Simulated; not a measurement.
System: Ti.

The calculation's input:

```
crystal:
  lattice:
    - [2.9146041836, 0.0, 0.0]
    - [0.0, 2.9146041836, 0.0]
    - [0.0, 0.0, 4.1002738423]
  atoms:
    - { symbol: Ti, position: [0.5, 0.0, 0.5] }
    - { symbol: Ti, position: [0.0, 0.5, 0.0] }
basis:
  ecutwfc: 500
kpoints:
  mp_grid: { grid: [12, 12, 8] }
hamiltonian:
  xc: r2scan
scf:
  occupations: { method: gaussian, width: 0.1 }
output:
  forces: true
  stress: true
  eigenvalues: true
  write_density: true
  write_potential: true
  elf: true
  volumetric_format: npy
relax:
  adjacent_minimum: "off"
  f_tol: 0.025
  max_steps: 70
  cell: { stress_tol: 0.12 }
```

Run with:

```sh
dft run input.yaml --threads 2 --pin off --max-ram 5120MiB --backend cpu --events-out ev --progress --plain --runs-dir out
```

Below, planes, directions and counts refer to the conventional cell (a = 2.89 Å, b = 2.89 Å, c = 4.17 Å, α = 90.00°, β = 90.00°, γ = 90.00°).

The fields are those of the relaxed geometry.

Space group I4/mmm; a cell that goes back to a database of computed crystals (as listed there, or changed since), not necessarily the ambient phase; computed without spin polarisation.

Method: DFT r2SCAN, scalar-relativistic, plane waves, PAW.

**Predict the valence pseudo-density and electron localisation function between the atoms.**

Ti–Ti (2.89 Å): ρ at the midpoint is about 0.19 e/Å³; the ELF is about 0.20 at the midpoint; no shared electron pair shows on this line.
The ELF has a maximum of about 0.80 in the space between the atoms, 2.0 Å from six Ti atoms, on no atom or two-centre bond.

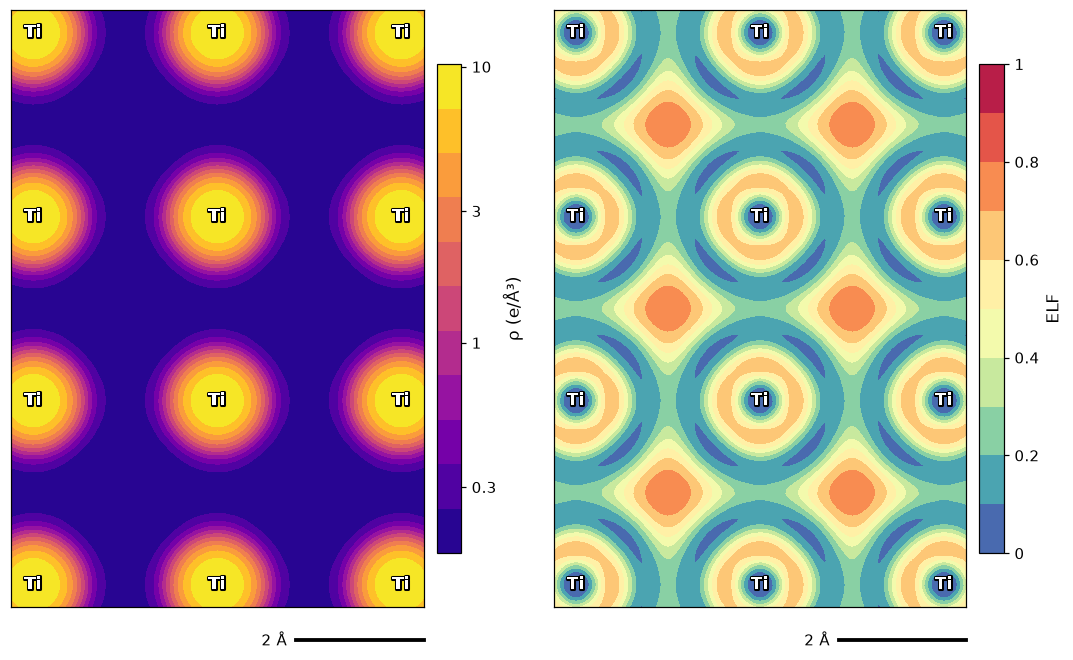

Computed valence pseudo-density and electron localisation function on the (001) plane of the conventional cell, in this order. 

Run time: the r2SCAN cell relaxation behind this (2 atoms in its input) needed 45 s (wall time) on 2 threads of Arm Neoverse V1, with a peak memory of 0.47 GiB. The host was shared with other jobs. The program was a development build.
